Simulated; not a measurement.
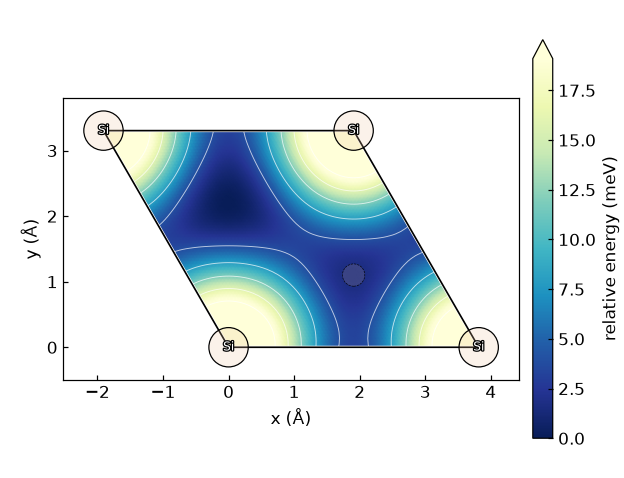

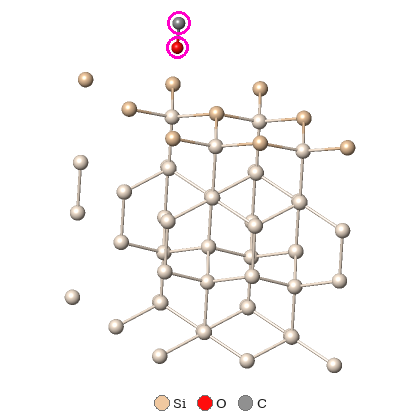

Energy landscape of CO on a Si(001) slab cut from the P6_3/mmc phase, its upper half relaxed before the scan (32 atoms of substrate and one adsorbate in a 2 × 2 cell). CO (O end down) is moved over the surface cell at a fixed height above a rigid substrate; the origin of the map has the adsorbate above Si29; the height is held at 3.40 Å. Places are given modulo a cell vector. The map is drawn in real space over the plane of the surface. Grid: 6 × 6 points; 10 points were computed and 26 follow by symmetry. Places are given in fractions of the 1 × 1 surface cell. Energies are in meV, from the lowest grid point. At a fixed height the lowest place need not be the adsorption site. All numbers below come from DFT PBE+D3(BJ), scalar-relativistic, plane waves, PAW. Settings: cutoff 420 eV, k-mesh 6×6×1, gaussian smearing 0.05 eV, no spin polarisation.

The picture shows a smooth colour map with a few white contour lines, labelled circles for the atoms of the top layer and small ones for the second layer, the outline of one cell of the plane, one colour for all values above the top of the scale. Between grid points the surface is interpolated. The second picture is the structure at the lowest point; rings mark the moved atoms.

> Summarise what can be read from the map.

The lowest grid point is at a threefold hollow, (2/6, 4/6) of the cell vectors. There is a further well near a threefold hollow over a second-layer Si atom, (4/6, 2/6) of the cell vectors (1.6 meV above the lowest at that grid point). The highest grid point, the top site over a surface Si atom, (0/6, 0/6) of the cell vectors, lies 28.2 meV above the lowest. On the interpolated surface the easiest way out of the lowest well to the well at a threefold hollow over a second-layer Si atom, (4/6, 2/6) of the cell vectors passes a barrier of about 3.3 meV.

The input of one point:

```yaml
crystal:
  lattice:
    - [7.6310340454, 0.0, 0.0]
    - [-3.8155170227, 6.6086693404, 0.0]
    - [0.0, 0.0, 29.3374811996]
  atoms:
    - { symbol: Si, position: [0.3333333333, 0.1666666667, 0.1363443567] }
    - { symbol: Si, position: [0.3333333333, 0.6666666667, 0.1363443567] }
    - { symbol: Si, position: [0.8333333333, 0.1666666667, 0.1363443567] }
    - { symbol: Si, position: [0.8333333333, 0.6666666667, 0.1363443567] }
    - { symbol: Si, position: [0.1666666667, 0.3333333333, 0.1634995676] }
    - { symbol: Si, position: [0.1666666667, 0.8333333333, 0.1634995676] }
    - { symbol: Si, position: [0.6666666667, 0.3333333333, 0.1634995676] }
    - { symbol: Si, position: [0.6666666667, 0.8333333333, 0.1634995676] }
    - { symbol: Si, position: [0.1666666667, 0.3333333333, 0.2439360027] }
    - { symbol: Si, position: [0.1666666667, 0.8333333333, 0.2439360027] }
    - { symbol: Si, position: [0.6666666667, 0.3333333333, 0.2439360027] }
    - { symbol: Si, position: [0.6666666667, 0.8333333333, 0.2439360027] }
    - { symbol: Si, position: [0.3333333333, 0.1666666667, 0.2710912136] }
    - { symbol: Si, position: [0.3333333333, 0.6666666667, 0.2710912136] }
    - { symbol: Si, position: [0.8333333333, 0.1666666667, 0.2710912136] }
    - { symbol: Si, position: [0.8333333333, 0.6666666667, 0.2710912136] }
    - { symbol: Si, position: [0.3333333333, 0.1666666667, 0.3513875958] }
    - { symbol: Si, position: [0.3333333333, 0.6666666667, 0.3513875958] }
    - { symbol: Si, position: [0.8333333333, 0.1666666667, 0.3513875958] }
    - { symbol: Si, position: [0.8333333333, 0.6666666667, 0.3513875958] }
    - { symbol: Si, position: [0.1666666667, 0.3333333333, 0.378141259] }
    - { symbol: Si, position: [0.1666666667, 0.8333333333, 0.378141259] }
    - { symbol: Si, position: [0.6666666667, 0.3333333333, 0.378141259] }
    - { symbol: Si, position: [0.6666666667, 0.8333333333, 0.378141259] }
    - { symbol: Si, position: [0.1666666667, 0.3333333333, 0.4602016109] }
    - { symbol: Si, position: [0.1666666667, 0.8333333333, 0.4602016109] }
    - { symbol: Si, position: [0.6666666667, 0.3333333333, 0.4602016109] }
    - { symbol: Si, position: [0.6666666667, 0.8333333333, 0.4602016109] }
    - { symbol: Si, position: [0.3333333333, 0.1666666667, 0.4835957492] }
    - { symbol: Si, position: [0.3333333333, 0.6666666667, 0.4835957492] }
    - { symbol: Si, position: [0.8333333333, 0.1666666667, 0.4835957492] }
    - { symbol: Si, position: [0.8333333333, 0.6666666667, 0.4835957492] }
    - { symbol: O, position: [0.5, 0.5, 0.5994884523] }
    - { symbol: C, position: [0.5, 0.5, 0.6386874549] }
basis:
  ecutwfc: 420
kpoints:
  mp_grid: { grid: [6, 6, 1] }
hamiltonian:
  xc: pbe
  pseudopotentials: { kind: paw, paw: { folder: soft_1 } }
  dispersion: d3bj
scf:
  occupations: { method: gaussian, width: 0.05 }
output:
  forces: true
  eigenvalues: true
efield:
  axis: 3
  dipole_correction: true
  ramp_width: 0.04
```

Each point was launched as `dft run input.yaml --threads 2 --pin off --max-ram 6144MiB --backend cpu --events-out ev --progress --plain --runs-dir out`. The whole map (10 points run) took 29 min on 2 threads of Arm Neoverse V2 (shared host).
